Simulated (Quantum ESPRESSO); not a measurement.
In: workfunction calculation (part 2 of 2)

In (slab, 7 atoms in the cell); Kohn-Sham DFT of a periodic cell, revPBE with D3, GBRV 1.5 PBE, no spin polarisation (Quantum ESPRESSO 7.5); cutoff 680.28 eV, 9×9×1 k-mesh, Gaussian smearing of 0.05 eV. The structure derives from a Materials Project entry.

Geometry of the input (Å; fractional positions):
```
3.3638  -0.0000  0.0000
-1.6819  2.9132  0.0000
0.0000  0.0000  31.1996
In 0.3333  0.6667  0.2404
In 0.0000  0.0000  0.3269
In 0.6667  0.3333  0.4135
In 0.0000  0.0000  0.5000
In 0.3333  0.6667  0.5865
In 0.0000  0.0000  0.6731
In 0.6667  0.3333  0.7596
```

Output, continued:
```
    -9.9900  -9.9896  -9.9539  -9.9520  -9.9288  -9.9264  -9.9264  -9.9238
    -9.9238  -9.8936  -9.8936  -9.8924  -9.8924  -9.8733  -9.8700  -9.8700
    -9.8658  -9.8453  -9.8453  -9.8293  -9.8293  -9.7818  -9.7818  -9.7682
    -9.7682  -9.7324  -9.7324  -9.7108  -9.7108  -9.6713  -9.6713  -9.6247
    -9.6247  -9.5820  -9.5820  -4.5902  -4.3244  -3.8360  -3.1100  -2.2225
    -1.1575   0.0004   2.0043   3.3931   5.0351   6.6480   7.7685   7.7761
     9.1849   9.2220  11.2036  11.3263  12.9354  12.9354  13.1419  13.1419
    13.5039  13.5463  13.8027

          k = 0.0000 0.1615 0.0000 ( 12297 PWs)   bands (ev):

    -9.9816  -9.9815  -9.9508  -9.9495  -9.9257  -9.9221  -9.9211  -9.9008
    -9.9006  -9.8974  -9.8953  -9.8917  -9.8689  -9.8680  -9.8587  -9.8465
    -9.8420  -9.8337  -9.8269  -9.8215  -9.8068  -9.8006  -9.7861  -9.7766
    -9.7620  -9.7432  -9.7329  -9.7194  -9.7097  -9.6857  -9.6690  -9.6425
    -9.6227  -9.6072  -9.5795  -4.3536  -4.0867  -3.5972  -2.8713  -1.9867
    -0.9285   0.2139   2.2675   3.6304   5.2557   6.8569   7.9800   7.9928
     9.3818   9.4332  10.5528  10.7989  11.2431  11.3898  11.5005  11.8432
    11.8733  12.1058  12.5562

          k = 0.0000 0.3229 0.0000 ( 12294 PWs)   bands (ev):

   -10.0139 -10.0137  -9.9666  -9.9515  -9.9402  -9.9225  -9.9202  -9.9024
    -9.8918  -9.8760  -9.8695  -9.8646  -9.8634  -9.8381  -9.8304  -9.8246
    -9.8194  -9.8191  -9.8066  -9.7901  -9.7593  -9.7587  -9.7563  -9.7530
    -9.7490  -9.7234  -9.7184  -9.7142  -9.6903  -9.6850  -9.6690  -9.6523
    -9.6492  -9.6182  -9.5741  -3.6364  -3.3677  -2.8771  -2.1535  -1.2782
    -0.2403   0.8603   3.0324   4.3206   5.8786   7.2775   7.3919   7.5580
     8.0745   8.4071   8.6504   8.8372   9.4227  10.0051  10.0768  10.3888
    10.4315  10.7227  11.2067

          k = 0.0000 0.4844 0.0000 ( 12326 PWs)   bands (ev):

   -10.0620 -10.0598 -10.0111  -9.9844  -9.9702  -9.9533  -9.9422  -9.9382
    -9.9253  -9.8946  -9.8840  -9.8804  -9.8751  -9.8723  -9.8468  -9.8148
    -9.8136  -9.7649  -9.7521  -9.7376  -9.7309  -9.7274  -9.6999  -9.6926
    -9.6863  -9.6760  -9.6709  -9.6586  -9.6570  -9.6282  -9.6273  -9.6079
    -9.5987  -9.5941  -9.5673  -2.4290  -2.1604  -1.6719  -0.9583  -0.1004
     0.9008   1.9268   4.1085   4.2389   4.5197   4.9644   5.4831   5.6664
     6.5205   7.0508   7.4496   8.2977   8.5406   9.3752   9.6411   9.6792
     9.7161  10.2125  10.6057

          k = 0.0000 0.6459 0.0000 ( 12342 PWs)   bands (ev):

   -10.0936 -10.0891 -10.0374 -10.0116 -10.0034  -9.9844  -9.9737  -9.9673
    -9.9392  -9.9231  -9.9060  -9.8990  -9.8875  -9.8865  -9.8636  -9.8503
    -9.8214  -9.7481  -9.7202  -9.7137  -9.7123  -9.6970  -9.6624  -9.6525
    -9.6436  -9.6309  -9.6138  -9.6100  -9.6077  -9.5969  -9.5947  -9.5672
    -9.5552  -9.5437  -9.5392  -0.7548  -0.4915  -0.0166   0.5922   1.3264
     1.6156   1.8216   2.3145   2.7716   3.0107   3.6623   3.8967   4.7475
     5.7342   6.0981   7.1284   7.9415   8.2489   8.8163   9.1258   9.6661
     9.7102  10.4193  10.4717

          k = 0.1398 0.2422 0.0000 ( 12289 PWs)   bands (ev):

    -9.9784  -9.9782  -9.9562  -9.9561  -9.9249  -9.9223  -9.9170  -9.9083
    -9.9014  -9.8999  -9.8652  -9.8645  -9.8621  -9.8433  -9.8337  -9.8309
    -9.8259  -9.8203  -9.8095  -9.8057  -9.7824  -9.7822  -9.7785  -9.7666
    -9.7511  -9.7353  -9.7263  -9.7176  -9.7165  -9.6858  -9.6567  -9.6513
    -9.6494  -9.6131  -9.5815  -3.8764  -3.6081  -3.1176  -2.3929  -1.5144
    -0.4698   0.6441   2.7824   4.0962   5.6843   7.2567   8.3811   8.4177
     8.7839   9.0019   9.2093   9.3265   9.6888   9.7505   9.8937  10.0287
    10.4351  10.8161  11.2600

          k = 0.1398 0.4037 0.0000 ( 12281 PWs)   bands (ev):

   -10.0137 -10.0127  -9.9697  -9.9542  -9.9447  -9.9401  -9.9350  -9.9108
    -9.9006  -9.8895  -9.8775  -9.8712  -9.8663  -9.8459  -9.8342  -9.8309
    -9.8158  -9.7997  -9.7860  -9.7693  -9.7668  -9.7512  -9.7341  -9.7163
    -9.7099  -9.7032  -9.6959  -9.6909  -9.6836  -9.6716  -9.6398  -9.6243
    -9.6148  -9.5948  -9.5771  -2.9127  -2.6437  -2.1538  -1.4350  -0.5698
     0.4474   1.5083   3.7582   4.9372   5.9003   5.9502   6.5076   6.6488
     7.1225   7.7901   8.0824   8.1068   8.2851   8.9287   9.1032   9.2902
     9.3998   9.5548  10.0964

          k = 0.1398 0.5651 0.0000 ( 12325 PWs)   bands (ev):

   -10.0525 -10.0497 -10.0054  -9.9850  -9.9765  -9.9541  -9.9436  -9.9317
    -9.9303  -9.9216  -9.9019  -9.8842  -9.8761  -9.8677  -9.8444  -9.8299
    -9.8178  -9.7641  -9.7557  -9.7356  -9.7296  -9.7192  -9.7022  -9.6814
    -9.6650  -9.6598  -9.6544  -9.6412  -9.6264  -9.6236  -9.6109  -9.5921
    -9.5858  -9.5589  -9.5472  -1.4665  -1.1994  -0.7149  -0.0189   0.8188
     1.7580   2.5193   3.2706   3.4032   3.7591   4.4129   4.9200   5.5167
     5.9960   6.6004   6.8660   7.4209   7.7709   8.0582   8.0985   8.7097
     8.9158   9.4845  10.1425

          k = 0.1398 0.7266 0.0000 ( 12350 PWs)   bands (ev):

   -10.0679 -10.0643 -10.0202  -9.9985  -9.9963  -9.9609  -9.9541  -9.9427
    -9.9373  -9.9309  -9.9144  -9.8874  -9.8865  -9.8751  -9.8530  -9.8472
    -9.8280  -9.7485  -9.7406  -9.7188  -9.7106  -9.7022  -9.6679  -9.6613
    -9.6518  -9.6401  -9.6312  -9.6246  -9.6191  -9.5996  -9.5911  -9.5714
    -9.5575  -9.5526  -9.5456   0.2204   0.4231   0.6187   0.7327   1.1541
     1.4248   1.9553   2.1392   2.8444   2.9445   3.8067   3.8822   4.8091
     4.8818   6.8353   7.0524   7.2315   7.3257   7.8325   8.1910   8.3277
     8.4656   9.2625  10.0923

          k = 0.2797 0.4844 0.0000 ( 12295 PWs)   bands (ev):

    -9.9948  -9.9943  -9.9774  -9.9758  -9.9481  -9.9425  -9.9329  -9.9241
    -9.9006  -9.8860  -9.8802  -9.8619  -9.8560  -9.8537  -9.8452  -9.8410
    -9.7971  -9.7868  -9.7703  -9.7660  -9.7601  -9.7569  -9.7294  -9.7243
    -9.6929  -9.6923  -9.6764  -9.6675  -9.6559  -9.6474  -9.6239  -9.6089
    -9.5915  -9.5555  -9.5489  -1.7074  -1.4394  -0.9532  -0.2483   0.5964
     1.5669   2.5219   4.6217   4.6540   4.9422   5.1041   5.1104   5.5421
     5.9596   6.1504   6.3597   6.6264   7.4476   7.5300   7.7894   8.2538
     8.4546   8.9432   9.3134

          k = 0.2797 0.6459 0.0000 ( 12372 PWs)   bands (ev):

   -10.0133 -10.0104  -9.9865  -9.9653  -9.9566  -9.9462  -9.9382  -9.9193
    -9.9011  -9.8823  -9.8782  -9.8706  -9.8526  -9.8483  -9.8265  -9.8107
    -9.7928  -9.7720  -9.7683  -9.7508  -9.7461  -9.7155  -9.7132  -9.7097
    -9.6938  -9.6869  -9.6705  -9.6633  -9.6390  -9.6356  -9.6175  -9.6096
    -9.5912  -9.5612  -9.5492  -0.0635   0.1971   0.6641   1.2476   1.9313
     2.1996   2.3322   3.0866   3.3875   3.5983   4.2958   4.4697   4.7693
     4.8582   5.4217   5.7486   5.9149   6.5660   6.8393   7.0354   7.6111
     8.1668   8.5107   8.9395

          k = 0.4195 0.7266 0.0000 ( 12405 PWs)   bands (ev):

    -9.9953  -9.9953  -9.9809  -9.9809  -9.9529  -9.9471  -9.9027  -9.9027
    -9.8885  -9.8454  -9.8454  -9.8228  -9.8164  -9.8164  -9.8032  -9.7823
    -9.7823  -9.7733  -9.7620  -9.7620  -9.7591  -9.7457  -9.7457  -9.7249
    -9.7162  -9.7162  -9.6895  -9.6895  -9.6499  -9.6499  -9.6282  -9.6276
    -9.5885  -9.5787  -9.5787   1.4176   1.6545   1.7058   1.7058   1.9738
     1.9738   2.0425   3.2911   3.2911   3.5910   3.8538   3.8538   4.2658
     4.6376   4.6376   5.2751   5.5064   5.5064   6.3824   6.5216   6.5216
     8.1727   8.7380   8.7380

     the Fermi energy is     4.8054 ev

!    total energy              =    -934.81483540 Ry
     estimated scf accuracy    <          2.8E-09 Ry
     smearing contrib. (-TS)   =      -0.00049315 Ry
     internal energy E=F+TS    =    -934.81434225 Ry

     The total energy is F=E-TS. E is the sum of the following terms:
     one-electron contribution =   -4928.11407572 Ry
     hartree contribution      =    2522.47213706 Ry
     xc contribution           =    -264.74616307 Ry
     ewald contribution        =    1735.70463084 Ry
     DFT-D3 Dispersion         =      -0.13087136 Ry

     convergence has been achieved in  17 iterations

     negative rho (up, down):  4.984E-04 0.000E+00

     Forces acting on atoms (cartesian axes, Ry/au):

     atom    1 type  1   force =     0.00000000    0.00000000   -0.00546742
     atom    2 type  1   force =    -0.00000000   -0.00000000    0.00861829
     atom    3 type  1   force =     0.00000000   -0.00000000   -0.00198300
     atom    4 type  1   force =     0.00000000   -0.00000000    0.00000000
     atom    5 type  1   force =     0.00000000   -0.00000000    0.00198300
     atom    6 type  1   force =     0.00000000    0.00000000   -0.00861829
     atom    7 type  1   force =     0.00000000   -0.00000000    0.00546742

     Total force =     0.014704     Total SCF correction =     0.000288

=------------------------------------------------------------------------------=
   JOB DONE.
=------------------------------------------------------------------------------=
```

File pp_density.out:
```
This program is part of the open-source Quantum ESPRESSO suite
     for quantum simulation of materials; please cite
         "P. Giannozzi et al., J. Phys.:Condens. Matter 21 395502 (2009);
         "P. Giannozzi et al., J. Phys.:Condens. Matter 29 465901 (2017);
         "P. Giannozzi et al., J. Chem. Phys. 152 154105 (2020);
          URL
     in publications or presentations arising from this work. More details at

     ./tmp/pwscf.save/

     IMPORTANT: XC functional enforced from input :
     Exchange-correlation= REVPBE
                           (   1   4   4   4   0   0   0)
     Any further DFT definition will be discarded
     Please, verify this is what you really want

     G-vector sticks info
     --------------------
     sticks:   dense  smooth     PW     G-vecs:    dense   smooth      PW
     Sum         685     559    163               137385    98719   16123

     Using Slab Decomposition

     Initializing real-space augmentation for DENSE grid
     Message from routine real_space_q:
     integrated real space q too different from target q
     Largest difference:   0.000013 for atom type # 1

     negative rho (up, down):  4.984E-04 0.000E+00

     Calling punch_plot, plot_num =   0
     Writing data to file  density.dat
     Reading data from file  density.dat

     Writing data to be plotted to file density.cube
     Plot Type: 3D                     Output format: Gaussian cube

=------------------------------------------------------------------------------=
   JOB DONE.
=------------------------------------------------------------------------------=
```

File pp_potential.out:
```
This program is part of the open-source Quantum ESPRESSO suite
     for quantum simulation of materials; please cite
         "P. Giannozzi et al., J. Phys.:Condens. Matter 21 395502 (2009);
         "P. Giannozzi et al., J. Phys.:Condens. Matter 29 465901 (2017);
         "P. Giannozzi et al., J. Chem. Phys. 152 154105 (2020);
          URL
     in publications or presentations arising from this work. More details at

     ./tmp/pwscf.save/

     IMPORTANT: XC functional enforced from input :
     Exchange-correlation= REVPBE
                           (   1   4   4   4   0   0   0)
     Any further DFT definition will be discarded
     Please, verify this is what you really want

     G-vector sticks info
     --------------------
     sticks:   dense  smooth     PW     G-vecs:    dense   smooth      PW
     Sum         685     559    163               137385    98719   16123

     Using Slab Decomposition

     Initializing real-space augmentation for DENSE grid
     Message from routine real_space_q:
     integrated real space q too different from target q
     Largest difference:   0.000013 for atom type # 1

     negative rho (up, down):  4.984E-04 0.000E+00

     Calling punch_plot, plot_num =  11
     Writing data to file  potential.dat
     Reading data from file  potential.dat

     Writing data to be plotted to file potential.cube
     Plot Type: 3D                     Output format: Gaussian cube

=------------------------------------------------------------------------------=
   JOB DONE.
=------------------------------------------------------------------------------=
```

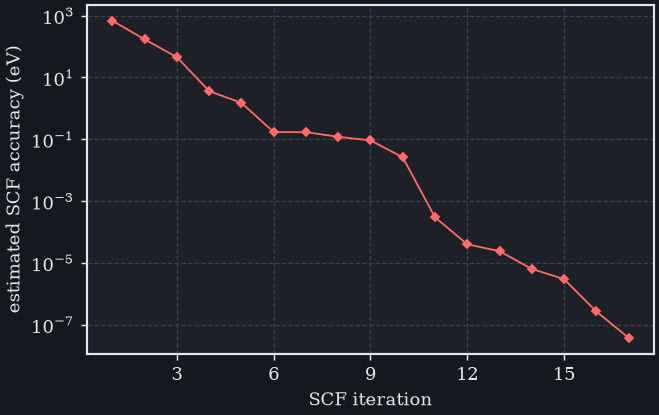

Figure 1. Convergence of the self-consistent field: estimated SCF accuracy against the iteration. The field takes 17 iterations in all.

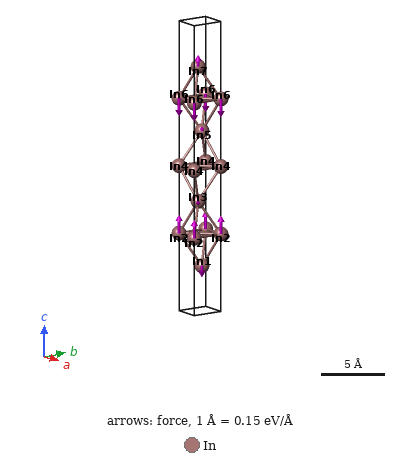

Figure 2. Forces on the atoms as pink arrows (ball-and-stick view of the cell of the calculation, with the vacuum cut short, seen slightly off an axis; atoms are numbered from 1 in the order of the input). The largest act on In2, In6 (0.22 eV/Å); In1, In7 (0.14 eV/Å). The geometry is not a stationary point of this energy.

The Quantum ESPRESSO run behind this took 64 s (wall time) on 2 MPI ranks of AMD EPYC 9R45 (Zen 5). The host was shared, so the time is rough.
